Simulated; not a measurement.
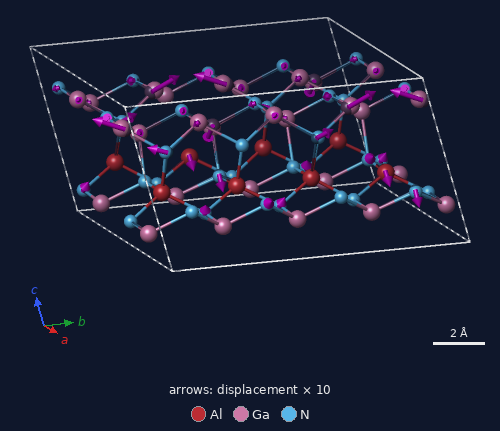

This is a relaxation of a defect cell of composition Al4Ga12N15. The starting structure is drawn faded, the final one solid; purple arrows show the displacements, magnified 10 times.

Style: ball-and-stick. Shown: the conventional cell (2 times the calculation's cell), slightly off an axis. Lengths and directions refer to the drawn axes.

Case: N vacancy (site b), charge +0, atoms relaxed at the host's cell.

Theory: DFT PBE, scalar-relativistic, plane waves, PAW. Set-up: plane-wave cutoff 420 eV; k-point mesh 2 × 2 × 2; occupations gaussian; smearing width 0.01 eV; mesh shifted by (0.5, 0.5, 0.5); collinear spin; atoms relaxed in a fixed cell; force threshold 0.025 eV/Å; at most 45 steps.

> Atoms of which element are displaced furthest, and by how much?

Gallium: up to 0.14 Å, against 0.09 Å for nitrogen.

> What happened in the run?

After 7 accepted moves (10 points after the start) the energy has fallen by 0.169 eV per cell of the calculation. The largest force component goes from 0.52 to 0.0073 eV/Å. The line search rejected the trial steps at points 4, 7 of the run, counted from 0. 1 step only repeated the SCF at the same geometry. The largest moves, 0.14 Å, are those of Ga atoms. Largest moves by element: Ga 0.14 Å, N 0.09 Å, Al 0.08 Å. The cell stays as it was. Some distances before and after: Ga–N 1.968 → 2.022 Å, Ga–N 1.955 → 1.991 Å, Al–N 1.919 → 1.892 Å, Ga–N 1.982 → 2.005 Å. Bond angles that change, for instance: Al–N–Ga 109.7° → 104.0°, N–Ga–N 109.6° → 104.1°, N–Ga–N 108.4° → 103.4°. The run took 55 s on 4 threads of AMD EPYC 9R45 96-Core Processor (Zen 5), with other jobs on the host, peak memory 1.5 GiB.

Limits of the set-up: the periodic images lie only 7.6 Å apart, so the values are limited by the cell's size.
